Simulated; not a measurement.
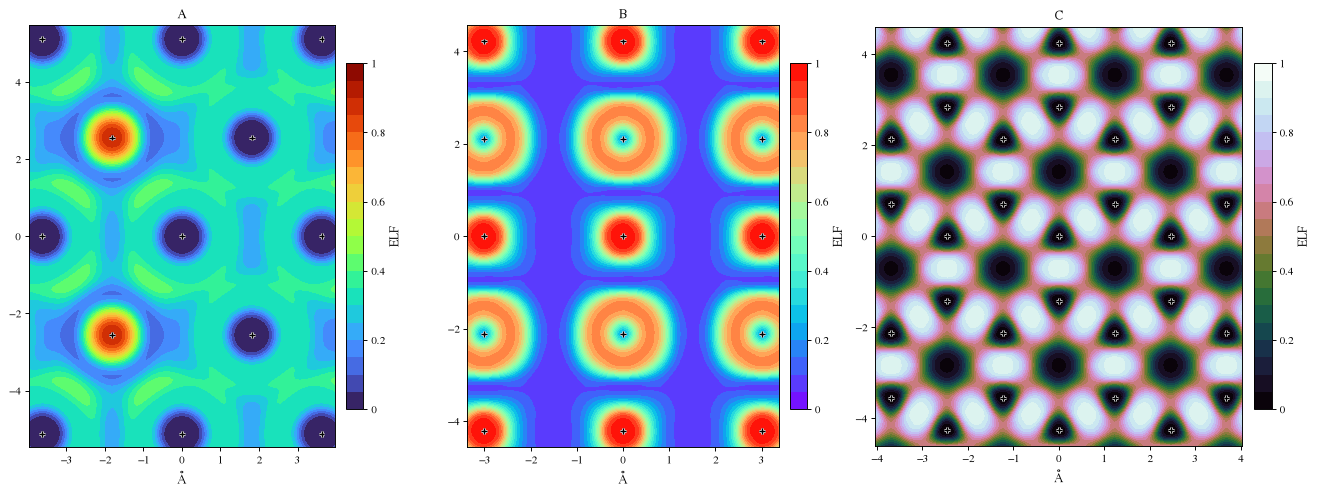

The electron localisation function of 3 systems, each on a plane through atoms (crosses mark nuclei in the plane).

Theory: DFT PBE, scalar-relativistic, plane waves, PAW.

System 1: MnSn3, the (101) plane of the conventional cell. Space group Fm-3m; started from the BiF3 (D0_3) prototype, which need not be the ambient phase; computed pressure about 2 GPa in this cell; spin-polarised.

```yaml
crystal:
  lattice:
    - [7.23773, 0.00000, 0.00000]
    - [0.00000, 7.23773, 0.00000]
    - [0.00000, 0.00000, 7.23773]
  atoms:
    - { symbol: Sn, position: [0.25000, 0.25000, 0.25000] }
    - { symbol: Sn, position: [0.75000, 0.75000, 0.25000] }
    - { symbol: Sn, position: [0.75000, 0.25000, 0.75000] }
    - { symbol: Sn, position: [0.25000, 0.75000, 0.75000] }
    - { symbol: Sn, position: [0.75000, 0.25000, 0.25000] }
    - { symbol: Sn, position: [0.25000, 0.75000, 0.25000] }
    - { symbol: Sn, position: [0.25000, 0.25000, 0.75000] }
    - { symbol: Sn, position: [0.75000, 0.75000, 0.75000] }
    - { symbol: Sn, position: [0.50000, 0.00000, 0.00000] }
    - { symbol: Sn, position: [0.00000, 0.50000, 0.00000] }
    - { symbol: Sn, position: [0.00000, 0.00000, 0.50000] }
    - { symbol: Sn, position: [0.50000, 0.50000, 0.50000] }
    - { symbol: Mn, position: [0.00000, 0.00000, 0.00000] }
    - { symbol: Mn, position: [0.50000, 0.50000, 0.00000] }
    - { symbol: Mn, position: [0.50000, 0.00000, 0.50000] }
    - { symbol: Mn, position: [0.00000, 0.50000, 0.50000] }
```

System 2: C, the (001) plane of the conventional cell. Space group Cmme; a cell that goes back to a database of computed crystals (as listed there, or changed since), not necessarily the ambient phase; computed pressure about 4 GPa in this cell.

System 3: CoO, the (100) plane of the conventional cell. Space group I4/mmm; spin-polarised.

Q: Which map belongs to which system?

A: Panel A is system 1, MnSn3: the plane holds Sn and Mn. Sn–Sn (3.13 Å): the ELF is about 0.35 at the midpoint. Panel B is system 3, CoO: the plane holds Co and O. Co–O (2.11 Å): the ELF peaks at about 0.80 in the valence shell of O, 0.6 Å from its nucleus, and is about 0.15 at the midpoint: no shared electron pair shows on this line. Panel C is system 2, C: the plane holds C. C–C (1.42 Å): the ELF peaks at about 0.95 between the atoms, as expected for a covalent bond.

Wall time of the runs: PBE single point (2 runs, 4 atoms), 18 to 49 s each on one thread of Intel Xeon at 2.5 GHz (Skylake/Cascade Lake); PBE cell relaxation (2 atoms), 87 s on one thread of Intel Xeon Platinum 8259CL (Skylake/Cascade Lake). Launch command: `dft run input.yaml --threads 1 --pin off --max-ram 2560MiB --backend cpu --events-out ev --progress --plain --runs-dir out`. Each time covers all that its run computed. The hosts were shared with other jobs. The program was a development build.
